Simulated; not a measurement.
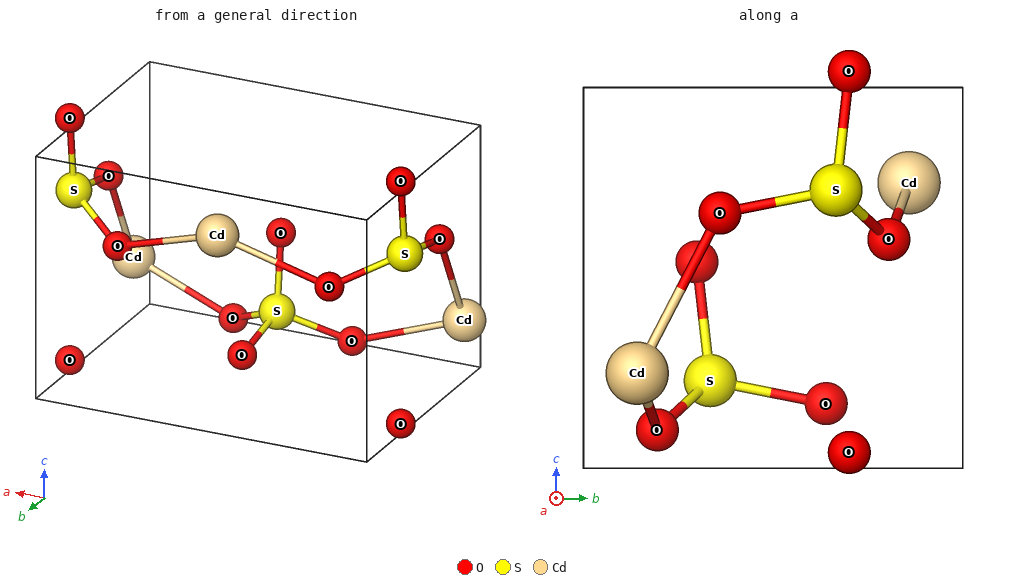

An orthographic ball-and-stick view of the structure, from a general direction and along the a axis. The parallelepiped is the conventional unit cell.

The cell is given by a = 6.511 Å, b = 4.665 Å, c = 4.685 Å, α = 90.00°, β = 90.00°, γ = 90.00°.

Sticks mark Cd–O up to 2.73 Å, O–S up to 1.98 Å (cut-off distances).

Question: What composition does the cell have?

Answer: CdSO4. The cell holds 2 Cd, 2 S, 8 O, counting shared atoms by their share.

Question: State the space group and its number.

Answer: Pmn2_1 (No. 31), with O on 2a, S on 2a, O on 2a, Cd on 2a and O on 4b.

Where the cell comes from: a structure as deposited in the Crystallography Open Database, scaled to 97.9 % of the listed volume. No relaxation was applied. The program was used for an electronic-structure calculation on it.

At this level of theory the cell isn't at rest (compressed, at 12 GPa and force components up to 1.6 eV/Å), so its distances can differ from those at equilibrium, the more so the softer the solid.

Time and hardware: the run behind this (12 atoms in its input) took 23 s (wall time) on one thread (processor not recorded). The program was a development build.
